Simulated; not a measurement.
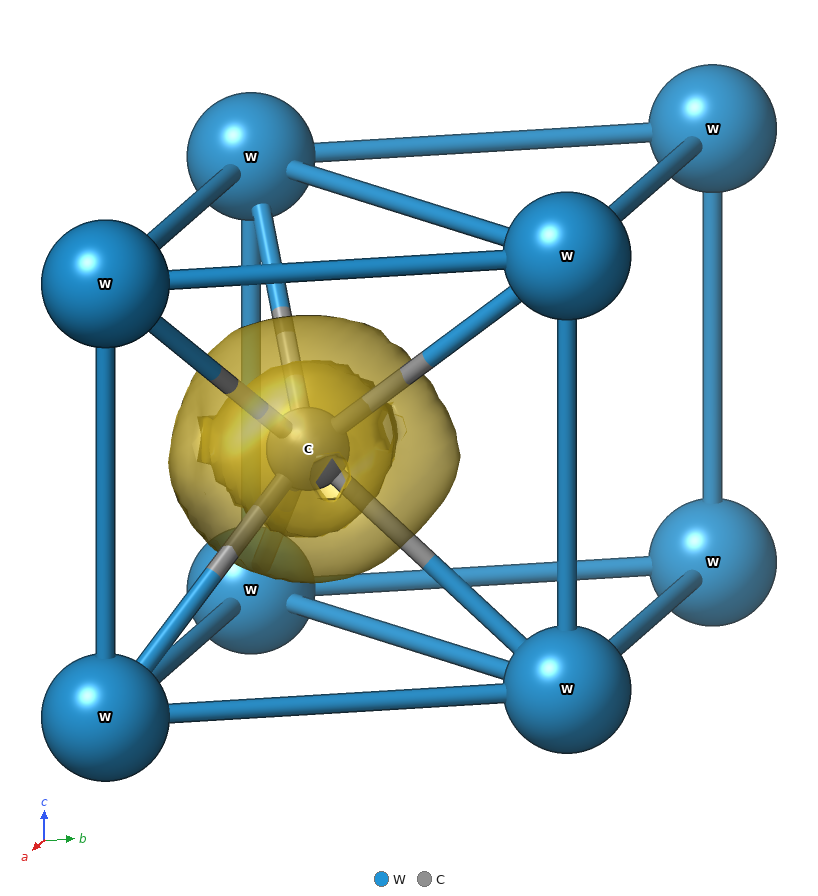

Figure. WC. Isosurface of the electron localisation function at 0.7 (yellow), seen slightly off an axis. Only the valence region is drawn (cores and ρ < 0.01 e/Å³ removed). Sticks mark near contacts.

Space group P-6m2; a structure from a database of computed crystals, not necessarily the ambient phase; changed on purpose from its base cell (uniaxial strain along c, a, b and atoms relaxed: -1.5 %); computed pressure about 5 GPa in this cell.

All numbers below come from DFT PBEsol, scalar-relativistic, plane waves, PAW.

Question: Describe the localisation domains.

Answer: At this value the surface marks out one region wrapped around C (its valence shell), counted in one cell of 2 atoms. Any copies at cell faces, edges or corners count once.

Values along the shortest contacts:
W–C (2.18 Å): the ELF peaks at about 0.80 in the valence shell of C, 0.7 Å from its nucleus, and is about 0.30 at the midpoint. W–W (2.79 Å): the ELF is about 0.30 at the midpoint.

Cost: the PBEsol cell relaxation behind this (2 atoms in its input) needed 3.4 min on one thread of Arm Neoverse V1, with a peak memory of 0.84 GiB. The host was shared, so the time is rough. The program was a development build.
